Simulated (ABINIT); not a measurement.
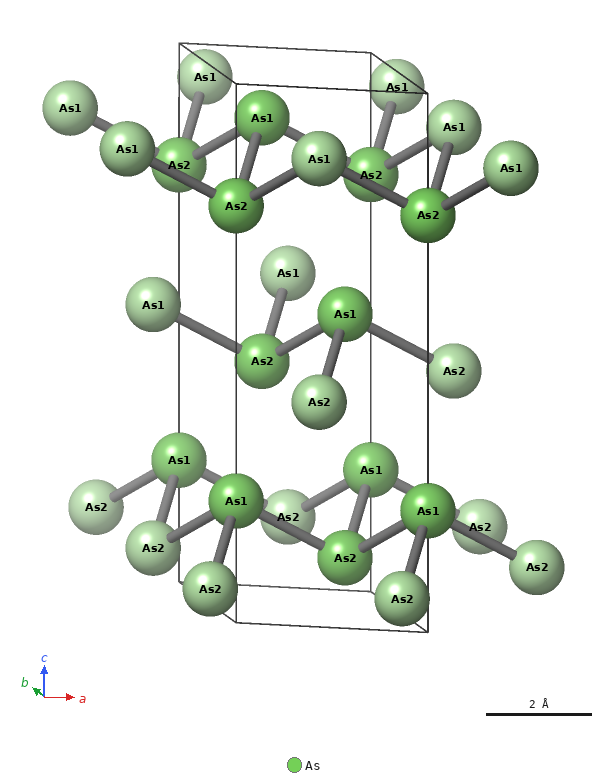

Figure 1. The structure (ball-and-stick view of the cell 3 times as large as that of the calculation, set on its symmetry axes, seen slightly off an axis; neighbours outside the cell are drawn fainter; atoms are numbered from 1 in the order of the input). An atom can appear more than once, as a periodic image. Near neighbours in the periodic cell (some may lie outside the picture): As has 3 As at 2.51 Å.

# Run report: As, band-structure run (part 1 of 2)

The run: band-structure run of As (R-3m, 2 atoms in the cell). Method and program: Kohn-Sham DFT of a periodic cell, PBE, JTH PAW PBE v2.0, no spin polarisation (ABINIT 10.8.3).

The structure derives from an entry of the Crystallography Open Database.

The input:
```
# Datasets: ground state, then fixed potential
ndtset 2

# Pseudopotentials
pp_dirpath "./"
pseudos "As.GGA_PBE-JTH.xml"

# Structure
acell 4.131 4.131 4.131 Angstrom
rprim
     0.4552885255     0.2628609527     0.8506564983
    -0.4552885255     0.2628609527     0.8506564983
     0.0000000000    -0.5257219055     0.8506564983
ntypat 1
znucl 33
natom 2
typat 1 1
xred
     0.2260000000     0.2260000000     0.2260000000
     0.7740000000     0.7740000000     0.7740000000

# Plane-wave basis
ecut 18.0
pawecutdg 36.0
pawxcdev 0

# Exchange and correlation
ixc 11

# Bands and occupations
occopt 3
tsmear 0.05 eV

# SCF cycle
nstep 100

# Output
iomode 3
prtwf 0
prteig 0
prtebands 0
enunit 1
prtden1 1
prtvha1 1
prtvclmb1 1
prtpot1 1

# Dataset 1
kptopt1 1
ngkpt1 9 9 9
nshiftk1 1
shiftk1 0.0 0.0 0.0
nband1 19
tolvrs1 1.0e-9

# Dataset 2: bands along G-L-B1
iscf2 -2
getden2 1
nband2 25
nbdbuf2 4
tolwfr2 1.0e-11
kptopt2 -2
ndivsm2 5
prteig2 1
kptbounds2
     0.0000000000     0.0000000000     0.0000000000
     0.5000000000     0.0000000000     0.0000000000
     0.5000000000     0.2303245873    -0.2303245873
```

Command:
```bash
abinit run.abi > log 2>&1
```

Log:
```
.Version 10.8.3 of ABINIT
 DATASET    1 : space group R-3 m (#166); Bravais hR (rhombohedral)
================================================================================
 Values of the parameters that define the memory need for DATASET  1.
     intxc =       0    ionmov =       0      iscf =      17    lmnmax =      18
     lnmax =       6     mgfft =      30  mpssoang =       3    mqgrid =    3001
     natom =       2  nloc_mem =       2    nspden =       1   nspinor =       1
    nsppol =       1      nsym =      12    n1xccc =       1    ntypat =       1
    occopt =       3   xclevel =       2
       mpw =        1073          nfft =       27000          nkpt =          85
 PAW method is used; the additional fine FFT grid is defined by:
   mgfftf=        45    nfftf =     91125
================================================================================
================================================================================

 DATASET    2 : space group R-3 m (#166); Bravais hR (rhombohedral)
================================================================================
 Values of the parameters that define the memory need for DATASET  2.
     intxc =       0    ionmov =       0      iscf =      -2    lmnmax =      18
     lnmax =       6     mgfft =      30  mpssoang =       3    mqgrid =    3001
     natom =       2  nloc_mem =       2    nspden =       1   nspinor =       1
    nsppol =       1      nsym =      12    n1xccc =       1    ntypat =       1
    occopt =       3   xclevel =       2
       mpw =        1072          nfft =       27000          nkpt =          13
 PAW method is used; the additional fine FFT grid is defined by:
   mgfftf=        45    nfftf =     91125
================================================================================
================================================================================

--------------------------------------------------------------------------------
------------- Echo of variables that govern the present computation ------------
--------------------------------------------------------------------------------
 -outvars: echo values of preprocessed input variables --------
            acell      7.8064586261E+00  7.8064586261E+00  7.8064586261E+00 Bohr
              amu      7.49215900E+01
             ecut      1.80000000E+01 Hartree
           enunit           1
           getden1          0
           getden2          1
             iscf1         17
             iscf2         -2
                       outvar_i_n : Printing only first  50 k-points.
              ixc          11
           jdtset        1    2
                       outvar_i_n : Printing only first  50 k-points.
           kptopt1          1
           kptopt2         -2
         kptrlatt        9    0    0      0    9    0      0    0    9
          kptrlen1     6.39754387E+01
          kptrlen2     3.00000000E+01
            natom           2
            nband1         19
            nband2         25
           nbdbuf1          0
           nbdbuf2          4
           ndtset           2
           ndivsm1          0
           ndivsm2          5
            ngfft          30      30      30
          ngfftdg          45      45      45
             nkpt1         85
             nkpt2         13
            nstep         100
             nsym          12
           ntypat           1
                       prtocc : prtvol=0, do not print more k-points.
           occopt           3
        pawecutdg      3.60000000E+01 Hartree
         pawxcdev           0
        prtebands           0
           prteig1          0
           prteig2          1
           prtpot1          1
           prtpot2          0
         prtvclmb1          1
         prtvclmb2          0
           prtvha1          1
           prtvha2          0
            prtwf           0
            rprim      4.5528852550E-01  2.6286095270E-01  8.5065649830E-01
                      -4.5528852550E-01  2.6286095270E-01  8.5065649830E-01
                       0.0000000000E+00 -5.2572190550E-01  8.5065649830E-01
           shiftk1     0.00000000E+00  0.00000000E+00  0.00000000E+00
           shiftk2     5.00000000E-01  5.00000000E-01  5.00000000E-01
          spgroup         166
           tolvrs1     1.00000000E-09
           tolvrs2     0.00000000E+00
           tolwfr1     0.00000000E+00
           tolwfr2     1.00000000E-11
           tsmear      1.83746611E-03 Hartree
            typat      1  1
           useylm           1
                       outvars : Printing only first  50 k-points.
           xangst     -1.7531415844E-17 -9.3360678491E-11  2.3825340323E+00
                      -1.5027569353E-17 -3.1974003639E-10  8.1596519512E+00
            xcart     -3.3129574545E-17 -1.7642611328E-10  4.5023368066E+00
                      -2.8397990416E-17 -6.0422110026E-10  1.5419507470E+01
             xred      2.2600000000E-01  2.2600000000E-01  2.2600000000E-01
                       7.7400000000E-01  7.7400000000E-01  7.7400000000E-01
            znucl       33.00000

================================================================================

 chkinp: Checking input parameters for consistency, jdtset=   1.

 chkinp: Checking input parameters for consistency, jdtset=   2.

================================================================================
== DATASET  1 ==================================================================

--- !DatasetInfo
iteration_state: {dtset: 1, }
dimensions: {natom: 2, nkpt: 85, mband: 19, nsppol: 1, nspinor: 1, nspden: 1, mpw: 1073, }
cutoff_energies: {ecut:  18.0, pawecutdg:  36.0, }
electrons: {nelect:   3.00000000E+01, charge:   0.00000000E+00, occopt:   3.00000000E+00, tsmear:   1.83746611E-03, }
meta: {optdriver: 0, ionmov: 0, optcell: 0, iscf: 17, paral_kgb: 0, }
...

 Exchange-correlation functional for the present dataset will be:
  GGA: Perdew-Burke-Ernzerhof functional - ixc=11
  J.P.Perdew, K.Burke, M.Ernzerhof, PRL 77, 3865 (1996)

 Real(R)+Recip(G) space primitive vectors, cartesian coordinates (Bohr,Bohr^-1):
 R(1)=  3.5541910  2.0520132  6.6406148  G(1)=  0.1406790  0.0812211  0.0501962
 R(2)= -3.5541910  2.0520132  6.6406148  G(2)= -0.1406790  0.0812211  0.0501962
 R(3)=  0.0000000 -4.1040263  6.6406148  G(3)=  0.0000000 -0.1624421  0.0501962
 Unit cell volume ucvol=  2.9058985E+02 bohr^3
 Angles (23,13,12)=  5.41670000E+01  5.41670000E+01  5.41670000E+01 degrees

 Coarse grid specifications (used for wave-functions):

 getcut: wavevector=  0.0000  0.0000  0.0000  ngfft=  30  30  30
         ecut(hartree)=     18.000   => boxcut(ratio)=   2.01265

 Fine grid specifications (used for densities):

 getcut: wavevector=  0.0000  0.0000  0.0000  ngfft=  45  45  45
         ecut(hartree)=     36.000   => boxcut(ratio)=   2.08688

--- Pseudopotential description ------------------------------------------------
- pspini: atom type   1  psp file is ./As.GGA_PBE-JTH.xml
 Pseudopotential format is: paw10
 basis_size (lnmax)=  6 (lmn_size= 18), orbitals=   0   0   1   1   2   2
 Spheres core radius: rc_sph= 2.10391912
 Shapefunction is BESSEL type: shapef(r,l)=aa(1,l)*jl(q(1,l)*r)+aa(2,l)*jl(q(2,l)*r)
 Radius for shape functions =  1.70360438
 Compensation charge density is not taken into account in XC energy/potential

   1.40610127E+03                                ecore*ucvol(ha*bohr**3)
--------------------------------------------------------------------------------

================================================================================

--- !BeginCycle
iteration_state: {dtset: 1, }
solver: {iscf: 17, nstep: 100, nline: 4, wfoptalg: 10, }
tolerances: {tolvrs: 1.00E-09, }
...

     iter   Etot(hartree)      deltaE(h)  residm     nres2
 ETOT  1  -226.29725620865    -2.263E+02 5.008E+01 1.597E+00
 ETOT  2  -227.74134061649    -1.444E+00 2.792E-02 1.315E+00
 ETOT  3  -227.74023713374     1.103E-03 6.902E-03 5.349E-01
 ETOT  4  -227.73858223831     1.655E-03 4.327E-04 7.454E-03
 ETOT  5  -227.73860138986    -1.915E-05 1.778E-04 1.510E-03
 ETOT  6  -227.73861100947    -9.620E-06 1.748E-04 1.798E-04
 ETOT  7  -227.73861009107     9.184E-07 3.108E-04 2.311E-05
 ETOT  8  -227.73861002965     6.142E-08 1.388E-04 2.157E-06
 ETOT  9  -227.73861002973    -8.029E-11 1.748E-04 2.861E-07
 ETOT 10  -227.73861002856     1.173E-09 6.031E-05 4.420E-09
 ETOT 11  -227.73861002866    -9.780E-11 6.624E-05 1.282E-09
 ETOT 12  -227.73861002866     3.695E-12 1.978E-05 1.228E-10

 At SCF step   12       nres2   =  1.23E-10 < tolvrs=  1.00E-09 =>converged.

 Cartesian components of stress tensor (hartree/bohr^3)
  sigma(1 1)= -1.36270861E-04  sigma(3 2)=  6.47160716E-13
  sigma(2 2)= -1.36270858E-04  sigma(3 1)=  0.00000000E+00
  sigma(3 3)= -1.13005733E-04  sigma(2 1)=  0.00000000E+00

--- !ResultsGS
iteration_state: {dtset: 1, }
comment   : Summary of ground state results
lattice_vectors:
- [  3.5541910,   2.0520132,   6.6406148, ]
- [ -3.5541910,   2.0520132,   6.6406148, ]
- [  0.0000000,  -4.1040263,   6.6406148, ]
lattice_lengths: [   7.80646,    7.80646,    7.80646, ]
lattice_angles: [ 54.167,  54.167,  54.167, ] # degrees, (23, 13, 12)
lattice_volume:   2.9058985E+02
convergence: {deltae:  3.695E-12, res2:  1.228E-10, residm:  1.978E-05, diffor: null, }
etotal    :  -2.27738610E+02
entropy   :   0.00000000E+00
fermie    :   2.35379103E-01
cartesian_stress_tensor: # hartree/bohr^3
- [ -1.36270861E-04,   0.00000000E+00,   0.00000000E+00, ]
- [  0.00000000E+00,  -1.36270858E-04,   6.47160716E-13, ]
- [  0.00000000E+00,   6.47160716E-13,  -1.13005733E-04, ]
pressure_GPa:   3.7811E+00
xred      :
- [  2.2600E-01,   2.2600E-01,   2.2600E-01, As]
- [  7.7400E-01,   7.7400E-01,   7.7400E-01, As]
cartesian_forces: # hartree/bohr
- [  2.87511826E-19,   1.33492318E-18,   8.77513990E-03, ]
- [ -2.87511826E-19,  -1.33492318E-18,  -8.77513990E-03, ]
force_length_stats: {min:   8.77513990E-03, max:   8.77513990E-03, mean:   8.77513990E-03, }
...

 Integrated electronic density in atomic spheres:
 ------------------------------------------------
 Atom  Sphere_radius  Integrated_density
    1        2.10392         12.59427670
    2        2.10392         12.59427670

================================================================================

 ----iterations are completed or convergence reached----

 Mean square residual over all n,k,spin=   12.260E-09; max=  19.782E-06
 reduced coordinates (array xred) for    2 atoms
       0.226000000000      0.226000000000      0.226000000000
       0.774000000000      0.774000000000      0.774000000000
 rms dE/dt=  5.8272E-02; max dE/dt=  5.8272E-02; dE/dt below (all hartree)
    1      -0.058272323547     -0.058272323547     -0.058272323547
    2       0.058272323547      0.058272323547      0.058272323547

 cartesian coordinates (angstrom) at end:
    1     -0.00000000000000    -0.00000000009336     2.38253403225561
    2     -0.00000000000000    -0.00000000031974     8.15965195117629

 cartesian forces (hartree/bohr) at end:
    1      0.00000000000000     0.00000000000000     0.00877513990220
    2     -0.00000000000000    -0.00000000000000    -0.00877513990220
 frms,max,avg= 5.0663294E-03 8.7751399E-03   0.000E+00  0.000E+00  0.000E+00 h/b

 cartesian forces (eV/Angstrom) at end:
    1      0.00000000000000     0.00000000000000     0.45123583647120
    2     -0.00000000000000    -0.00000000000000    -0.45123583647120
 frms,max,avg= 2.6052113E-01 4.5123584E-01   0.000E+00  0.000E+00  0.000E+00 e/A
 length scales=  7.806458626125  7.806458626125  7.806458626125 bohr
              =  4.131000000000  4.131000000000  4.131000000000 angstroms
 Fermi (or HOMO) energy (eV) =   6.40499   Average Vxc (eV)=  -9.80642
 Eigenvalues (   eV  ) for nkpt=  85  k points:
 kpt#   1, nband= 19, wtk=  0.00137, kpt=  0.0000  0.0000  0.0000 (reduced coord)
 -29.90462  -29.90462  -29.86153  -29.86153  -29.82758  -29.79067  -29.79067  -29.77839
 -29.74285  -29.74285   -8.67261    0.58956    3.91695    4.35383    4.35383    7.98613
   9.29182    9.29182   13.31776
 prteigrs : prtvol=0 or 1, do not print more k-points.

--- !EnergyTerms
iteration_state     : {dtset: 1, }
comment             : Components of total free energy in Hartree
kinetic             :  7.80473001275616E+00
hartree             :  6.57534540689921E+01
xc                  : -4.28338669518852E+00
Ewald energy        : -1.19670765817332E+02
psp_core            :  4.83878312144554E+00
local_psp           : -1.78648790923507E+02
PAW spherical_terms : -3.53257958152256E+00
internal            : -2.27738555814356E+02
'-kT*entropy'       : -5.44522966171323E-05
total_energy        : -2.27738610266653E+02
total_energy_eV     : -6.19708328708883E+03
...

--- !EnergyTermsDC
iteration_state     : {dtset: 1, }
comment             : '"Double-counting" decomposition of free energy'
band_energy         : -2.19588382595385E+01
Ewald energy        : -1.19670765817332E+02
psp_core            :  4.83878312144554E+00
xc_dc               : -6.45019813160335E+01
PAW spherical_terms : -2.64457533048998E+01
internal            : -2.27738555576359E+02
'-kT*entropy'       : -5.44522966171323E-05
total_energy_dc     : -2.27738610028655E+02
total_energy_dc_eV  : -6.19708328061258E+03
...

--- !EnergyTermsWithPAWCore
iteration_state     : {dtset: 1, }
comment             : 'Components of total free energy, including PAW core contributions'
Total energy        : -4.52195487203361E+03
Total energy DC     : -4.52195487179562E+03
Total energy (eV)   : -1.23048660609802E+05
Total energy DC (eV): -1.23048660603326E+05
...

 Cartesian components of stress tensor (hartree/bohr^3)
  sigma(1 1)= -1.36270861E-04  sigma(3 2)=  6.47160716E-13
  sigma(2 2)= -1.36270858E-04  sigma(3 1)=  0.00000000E+00
  sigma(3 3)= -1.13005733E-04  sigma(2 1)=  0.00000000E+00

-Cartesian components of stress tensor (GPa)         [Pressure=  3.7811E+00 GPa]
- sigma(1 1)= -4.00922714E+00  sigma(3 2)=  1.90401256E-08
- sigma(2 2)= -4.00922705E+00  sigma(3 1)=  0.00000000E+00
- sigma(3 3)= -3.32474344E+00  sigma(2 1)=  0.00000000E+00

================================================================================
== DATASET  2 ==================================================================

--- !DatasetInfo
iteration_state: {dtset: 2, }
dimensions: {natom: 2, nkpt: 13, mband: 25, nsppol: 1, nspinor: 1, nspden: 1, mpw: 1072, }
cutoff_energies: {ecut:  18.0, pawecutdg:  36.0, }
electrons: {nelect:   3.00000000E+01, charge:   0.00000000E+00, occopt:   3.00000000E+00, tsmear:   1.83746611E-03, }
meta: {optdriver: 0, ionmov: 0, optcell: 0, iscf: -2, paral_kgb: 0, }
...

 mkfilename : getden/=0, take file _DEN from output of DATASET   1.

 Exchange-correlation functional for the present dataset will be:
  GGA: Perdew-Burke-Ernzerhof functional - ixc=11
  J.P.Perdew, K.Burke, M.Ernzerhof, PRL 77, 3865 (1996)
```
